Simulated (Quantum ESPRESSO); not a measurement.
## Electronic-structure run, with input and output: PdTe (part 1 of 3)

The run: band-structure run of PdTe (P6₃/mmc, 4 atoms in the cell). Method and program: Kohn-Sham DFT of a periodic cell, r2SCAN, SG15 PBE 1.2, no spin polarisation (Quantum ESPRESSO 7.5).

The structure derives from an entry of the Crystallography Open Database.

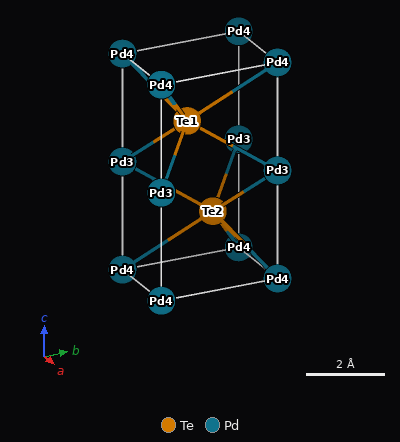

*The input geometry (ball-and-stick view of the cell of the calculation, seen slightly off an axis; atoms are numbered from 1 in the order of the input).*

Key numbers

- outcome: converged
- space group (tolerance 0.01 Å): P6₃/mmc (194)
- electrons treated: 68
- free energy: −11629.4900 eV
- Fermi energy of the self-consistent step: 15.582 eV
- gap on the k-point mesh: none (metallic)
- pressure: 2.09 GPa
- largest force (length of the vector): under 0.001 eV/Å
- hardware: 1 thread of Arm Neoverse V1, 24 GiB of memory available, shared host
- wall time: 30 min
- peak memory: 0.3 GiB

Further notes kept with the run: potentials made for another functional; eigenvalues not converged. Notes on the run: SCF correction compared to forces is large. Points of doubt noted for this run: coarse mesh; potentials made for another functional.

The input
```
&CONTROL
  calculation = 'scf'
  prefix = 'pwscf'
  outdir = './tmp'
  pseudo_dir = './pseudo'
  tprnfor = .true.
  tstress = .true.
  disk_io = 'low'
/
&SYSTEM
  ibrav = 0
  celldm(1) = 8
  nat = 4
  ntyp = 2
  ecutwfc = 70
  nbnd = 45
  input_dft = 'r2scan'
  occupations = 'smearing'
  smearing = 'fd'
  degauss = 0.00367493
  nosym = .true.
/
&ELECTRONS
  conv_thr = 1d-08
  electron_maxstep = 120
  mixing_beta = 0.5
/
ATOMIC_SPECIES
Te   127.6000 Te_ONCV_PBE-1.2.upf
Pd   106.4200 Pd_ONCV_PBE-1.2.upf
CELL_PARAMETERS alat
  0.9807914802573   0.0000000000000   0.0000000000000
 -0.4903957401287   0.8493903377292   0.0000000000000
  0.0000000000000   0.0000000000000   1.3397922007831
ATOMIC_POSITIONS crystal
Te     0.6666666667    0.3333333333    0.7500000000
Te     0.3333333333    0.6666666667    0.2500000000
Pd     0.0000000000    0.0000000000    0.5000000000
Pd     0.0000000000    0.0000000000    0.0000000000
K_POINTS automatic
5 5 4 0 0 0
```

File bands.in
```
&CONTROL
  calculation = 'bands'
  prefix = 'pwscf'
  outdir = './tmp'
  pseudo_dir = './pseudo'
  disk_io = 'low'
  verbosity = 'high'
/
&SYSTEM
  ibrav = 0
  celldm(1) = 8
  nat = 4
  ntyp = 2
  ecutwfc = 70
  nbnd = 45
  input_dft = 'r2scan'
  occupations = 'smearing'
  smearing = 'fd'
  degauss = 0.00367493
  nosym = .true.
/
&ELECTRONS
  conv_thr = 1d-08
  electron_maxstep = 120
  mixing_beta = 0.5
  diago_full_acc = .true.
  startingwfc = 'random'
/
ATOMIC_SPECIES
Te   127.6000 Te_ONCV_PBE-1.2.upf
Pd   106.4200 Pd_ONCV_PBE-1.2.upf
CELL_PARAMETERS alat
  0.9807914802573   0.0000000000000   0.0000000000000
 -0.4903957401287   0.8493903377292   0.0000000000000
  0.0000000000000   0.0000000000000   1.3397922007831
ATOMIC_POSITIONS crystal
Te     0.6666666667    0.3333333333    0.7500000000
Te     0.3333333333    0.6666666667    0.2500000000
Pd     0.0000000000    0.0000000000    0.5000000000
Pd     0.0000000000    0.0000000000    0.0000000000
K_POINTS crystal
60
 0.0000000000  0.0000000000  0.0000000000 1
 0.0714285714  0.0000000000  0.0000000000 1
 0.1428571429  0.0000000000  0.0000000000 1
 0.2142857143  0.0000000000  0.0000000000 1
 0.2857142857  0.0000000000  0.0000000000 1
 0.3571428571  0.0000000000  0.0000000000 1
 0.4285714286  0.0000000000  0.0000000000 1
 0.5000000000  0.0000000000  0.0000000000 1
 0.4583333333  0.0833333333  0.0000000000 1
 0.4166666667  0.1666666667  0.0000000000 1
 0.3750000000  0.2500000000  0.0000000000 1
 0.3333333333  0.3333333333  0.0000000000 1
 0.2962962963  0.2962962963  0.0000000000 1
 0.2592592593  0.2592592593  0.0000000000 1
 0.2222222222  0.2222222222  0.0000000000 1
 0.1851851852  0.1851851852  0.0000000000 1
 0.1481481481  0.1481481481  0.0000000000 1
 0.1111111111  0.1111111111  0.0000000000 1
 0.0740740741  0.0740740741  0.0000000000 1
 0.0370370370  0.0370370370  0.0000000000 1
 0.0000000000  0.0000000000  0.0000000000 1
 0.0000000000  0.0000000000  0.1250000000 1
 0.0000000000  0.0000000000  0.2500000000 1
 0.0000000000  0.0000000000  0.3750000000 1
 0.0000000000  0.0000000000  0.5000000000 1
 0.0625000000  0.0000000000  0.5000000000 1
 0.1250000000  0.0000000000  0.5000000000 1
 0.1875000000  0.0000000000  0.5000000000 1
 0.2500000000  0.0000000000  0.5000000000 1
 0.3125000000  0.0000000000  0.5000000000 1
 0.3750000000  0.0000000000  0.5000000000 1
 0.4375000000  0.0000000000  0.5000000000 1
 0.5000000000  0.0000000000  0.5000000000 1
 0.4583333333  0.0833333333  0.5000000000 1
 0.4166666667  0.1666666667  0.5000000000 1
 0.3750000000  0.2500000000  0.5000000000 1
 0.3333333333  0.3333333333  0.5000000000 1
 0.3000000000  0.3000000000  0.5000000000 1
 0.2666666667  0.2666666667  0.5000000000 1
 0.2333333333  0.2333333333  0.5000000000 1
 0.2000000000  0.2000000000  0.5000000000 1
 0.1666666667  0.1666666667  0.5000000000 1
 0.1333333333  0.1333333333  0.5000000000 1
 0.1000000000  0.1000000000  0.5000000000 1
 0.0666666667  0.0666666667  0.5000000000 1
 0.0333333333  0.0333333333  0.5000000000 1
 0.0000000000  0.0000000000  0.5000000000 1
 0.5000000000  0.0000000000  0.5000000000 1
 0.5000000000  0.0000000000  0.4000000000 1
 0.5000000000  0.0000000000  0.3000000000 1
 0.5000000000  0.0000000000  0.2000000000 1
 0.5000000000  0.0000000000  0.1000000000 1
 0.5000000000  0.0000000000  0.0000000000 1
 0.3333333333  0.3333333333  0.0000000000 1
 0.3333333333  0.3333333333  0.0833333333 1
 0.3333333333  0.3333333333  0.1666666667 1
 0.3333333333  0.3333333333  0.2500000000 1
 0.3333333333  0.3333333333  0.3333333333 1
 0.3333333333  0.3333333333  0.4166666667 1
 0.3333333333  0.3333333333  0.5000000000 1
```

Command:
```bash
OMP_NUM_THREADS=1 pw.x -in pw.in > pw.out
OMP_NUM_THREADS=1 pw.x -in bands.in > bands.out
```

Log
```
This program is part of the open-source Quantum ESPRESSO suite
     for quantum simulation of materials; please cite
         "P. Giannozzi et al., J. Phys.:Condens. Matter 21 395502 (2009);
         "P. Giannozzi et al., J. Phys.:Condens. Matter 29 465901 (2017);
         "P. Giannozzi et al., J. Chem. Phys. 152 154105 (2020);
          URL
     in publications or presentations arising from this work. More details at

     IMPORTANT: XC functional enforced from input :
     Exchange-correlation= R2SCAN
                           (   0   0   0   0   0 497 498)
     Any further DFT definition will be discarded
     Please, verify this is what you really want

     G-vector sticks info
     --------------------
     sticks:   dense  smooth     PW     G-vecs:    dense   smooth      PW
     Sum        1189    1189    349                45249    45249    7195

     Using Slab Decomposition

     bravais-lattice index     =            0
     lattice parameter (alat)  =       8.0000  a.u.
     unit-cell volume          =     571.4673 (a.u.)^3
     number of atoms/cell      =            4
     number of atomic types    =            2
     number of electrons       =        68.00
     number of Kohn-Sham states=           45
     kinetic-energy cutoff     =      70.0000  Ry
     charge density cutoff     =     280.0000  Ry
     scf convergence threshold =      1.0E-08
     mixing beta               =       0.5000
     number of iterations used =            8  plain     mixing
     Exchange-correlation= R2SCAN
                           (   0   0   0   0   0 497 498)

     celldm(1)=   8.000000  celldm(2)=   0.000000  celldm(3)=   0.000000
     celldm(4)=   0.000000  celldm(5)=   0.000000  celldm(6)=   0.000000

     crystal axes: (cart. coord. in units of alat)
               a(1) = (   0.980791   0.000000   0.000000 )
               a(2) = (  -0.490396   0.849390   0.000000 )
               a(3) = (   0.000000   0.000000   1.339792 )

     reciprocal axes: (cart. coord. in units 2 pi/alat)
               b(1) = (  1.019585  0.588658 -0.000000 )
               b(2) = (  0.000000  1.177315  0.000000 )
               b(3) = (  0.000000 -0.000000  0.746384 )

     PseudoPot. # 1 for Te read from file:
     Te_ONCV_PBE-1.2.upf
     Pseudo is Norm-conserving, Zval = 16.0
     Generated using ONCVPSP code by D. R. Hamann
     Using radial grid of  602 points,  6 beta functions with:
                l(1) =   0
                l(2) =   0
                l(3) =   1
                l(4) =   1
                l(5) =   2
                l(6) =   2

     PseudoPot. # 2 for Pd read from file:
     Pd_ONCV_PBE-1.2.upf
     Pseudo is Norm-conserving, Zval = 18.0
     Generated using ONCVPSP code by D. R. Hamann
     Using radial grid of  602 points,  6 beta functions with:
                l(1) =   0
                l(2) =   0
                l(3) =   1
                l(4) =   1
                l(5) =   2
                l(6) =   2

     atomic species   valence    mass     pseudopotential
     Te               16.00   127.60000     Te( 1.00)
     Pd               18.00   106.42000     Pd( 1.00)

     No symmetry found

   Cartesian axes

     site n.     atom                  positions (alat units)
         1        Te     tau(   1) = (   0.4903957   0.2831301   1.0048442  )
         2        Te     tau(   2) = (  -0.0000000   0.5662602   0.3349481  )
         3        Pd     tau(   3) = (   0.0000000   0.0000000   0.6698961  )
         4        Pd     tau(   4) = (   0.0000000   0.0000000   0.0000000  )

     number of k points=    51  Fermi-Dirac smearing, width (Ry)=  0.0037
                       cart. coord. in units 2pi/alat
        k(    1) = (   0.0000000   0.0000000   0.0000000), wk =   0.0200000
        k(    2) = (   0.0000000   0.0000000   0.1865961), wk =   0.0400000
        k(    3) = (   0.0000000   0.0000000  -0.3731922), wk =   0.0200000
        k(    4) = (   0.0000000   0.2354630   0.0000000), wk =   0.0400000
        k(    5) = (   0.0000000   0.2354630   0.1865961), wk =   0.0400000
        k(    6) = (   0.0000000   0.2354630  -0.3731922), wk =   0.0400000
        k(    7) = (   0.0000000   0.2354630  -0.1865961), wk =   0.0400000
        k(    8) = (   0.0000000   0.4709260   0.0000000), wk =   0.0400000
        k(    9) = (   0.0000000   0.4709260   0.1865961), wk =   0.0400000
        k(   10) = (   0.0000000   0.4709260  -0.3731922), wk =   0.0400000
        k(   11) = (   0.0000000   0.4709260  -0.1865961), wk =   0.0400000
        k(   12) = (   0.2039169   0.1177315   0.0000000), wk =   0.0400000
        k(   13) = (   0.2039169   0.1177315   0.1865961), wk =   0.0400000
        k(   14) = (   0.2039169   0.1177315  -0.3731922), wk =   0.0400000
        k(   15) = (   0.2039169   0.1177315  -0.1865961), wk =   0.0400000
        k(   16) = (   0.2039169   0.3531945   0.0000000), wk =   0.0400000
        k(   17) = (   0.2039169   0.3531945   0.1865961), wk =   0.0400000
        k(   18) = (   0.2039169   0.3531945  -0.3731922), wk =   0.0400000
        k(   19) = (   0.2039169   0.3531945  -0.1865961), wk =   0.0400000
        k(   20) = (   0.2039169   0.5886575   0.0000000), wk =   0.0400000
        k(   21) = (   0.2039169   0.5886575   0.1865961), wk =   0.0400000
        k(   22) = (   0.2039169   0.5886575  -0.3731922), wk =   0.0400000
        k(   23) = (   0.2039169   0.5886575  -0.1865961), wk =   0.0400000
        k(   24) = (   0.2039169  -0.3531945   0.0000000), wk =   0.0400000
        k(   25) = (   0.2039169  -0.3531945   0.1865961), wk =   0.0400000
        k(   26) = (   0.2039169  -0.3531945  -0.3731922), wk =   0.0400000
        k(   27) = (   0.2039169  -0.3531945  -0.1865961), wk =   0.0400000
        k(   28) = (   0.2039169  -0.1177315   0.0000000), wk =   0.0400000
        k(   29) = (   0.2039169  -0.1177315   0.1865961), wk =   0.0400000
        k(   30) = (   0.2039169  -0.1177315  -0.3731922), wk =   0.0400000
        k(   31) = (   0.2039169  -0.1177315  -0.1865961), wk =   0.0400000
        k(   32) = (   0.4078339   0.2354630   0.0000000), wk =   0.0400000
        k(   33) = (   0.4078339   0.2354630   0.1865961), wk =   0.0400000
        k(   34) = (   0.4078339   0.2354630  -0.3731922), wk =   0.0400000
        k(   35) = (   0.4078339   0.2354630  -0.1865961), wk =   0.0400000
        k(   36) = (   0.4078339   0.4709260   0.0000000), wk =   0.0400000
        k(   37) = (   0.4078339   0.4709260   0.1865961), wk =   0.0400000
        k(   38) = (   0.4078339   0.4709260  -0.3731922), wk =   0.0400000
        k(   39) = (   0.4078339   0.4709260  -0.1865961), wk =   0.0400000
        k(   40) = (   0.4078339   0.7063890   0.0000000), wk =   0.0400000
        k(   41) = (   0.4078339   0.7063890   0.1865961), wk =   0.0400000
        k(   42) = (   0.4078339   0.7063890  -0.3731922), wk =   0.0400000
        k(   43) = (   0.4078339   0.7063890  -0.1865961), wk =   0.0400000
        k(   44) = (   0.4078339  -0.2354630   0.0000000), wk =   0.0400000
        k(   45) = (   0.4078339  -0.2354630   0.1865961), wk =   0.0400000
        k(   46) = (   0.4078339  -0.2354630  -0.3731922), wk =   0.0400000
        k(   47) = (   0.4078339  -0.2354630  -0.1865961), wk =   0.0400000
        k(   48) = (   0.4078339   0.0000000   0.0000000), wk =   0.0400000
        k(   49) = (   0.4078339   0.0000000   0.1865961), wk =   0.0400000
        k(   50) = (   0.4078339   0.0000000  -0.3731922), wk =   0.0400000
        k(   51) = (   0.4078339   0.0000000  -0.1865961), wk =   0.0400000

     Dense  grid:    45249 G-vectors     FFT dimensions: (  45,  45,  60)

     WARNING: libxc functional with ID  497 depends
      on external parameters: check the user_guide of
      QE if you need to modify them or to check their
      default values.

     WARNING: libxc functional with ID  498 depends
      on external parameters: check the user_guide of
      QE if you need to modify them or to check their
      default values.

     Initial potential from superposition of free atoms

     starting charge      67.8329, renormalised to      68.0000
     Starting wfcs are random

     Self-consistent Calculation

     iteration #  1     ecut=    70.00 Ry     beta= 0.50
     Davidson diagonalization with overlap
     ethr =  1.00E-02,  avg # of iterations =  9.5

     total energy              =    -854.17421234 Ry
     estimated scf accuracy    <     124.01341621 Ry

     iteration #  2     ecut=    70.00 Ry     beta= 0.50
     Davidson diagonalization with overlap
     ethr =  1.00E-02,  avg # of iterations =  1.0

     total energy              =    -854.25450278 Ry
     estimated scf accuracy    <      41.66066646 Ry

     iteration #  3     ecut=    70.00 Ry     beta= 0.50
     Davidson diagonalization with overlap
     ethr =  1.00E-02,  avg # of iterations =  2.0

     total energy              =    -854.43265490 Ry
     estimated scf accuracy    <      16.30139840 Ry

     iteration #  4     ecut=    70.00 Ry     beta= 0.50
     Davidson diagonalization with overlap
     ethr =  1.00E-02,  avg # of iterations =  1.0

     total energy              =    -854.69419988 Ry
     estimated scf accuracy    <       1.00531533 Ry

     iteration #  5     ecut=    70.00 Ry     beta= 0.50
     Davidson diagonalization with overlap
     ethr =  1.48E-03,  avg # of iterations =  1.2

     total energy              =    -854.74852524 Ry
     estimated scf accuracy    <       0.07780422 Ry

     iteration #  6     ecut=    70.00 Ry     beta= 0.50
     Davidson diagonalization with overlap
     ethr =  1.14E-04,  avg # of iterations =  1.5

     total energy              =    -854.75123060 Ry
     estimated scf accuracy    <       0.00319065 Ry

     iteration #  7     ecut=    70.00 Ry     beta= 0.50
     Davidson diagonalization with overlap
     ethr =  4.69E-06,  avg # of iterations =  5.1

     total energy              =    -854.75224552 Ry
     estimated scf accuracy    <       0.01342101 Ry

     iteration #  8     ecut=    70.00 Ry     beta= 0.50
     Davidson diagonalization with overlap
     ethr =  4.69E-06,  avg # of iterations =  1.0

     total energy              =    -854.75148979 Ry
     estimated scf accuracy    <       0.00968470 Ry

     iteration #  9     ecut=    70.00 Ry     beta= 0.50
     Davidson diagonalization with overlap
     ethr =  4.69E-06,  avg # of iterations =  1.5
```
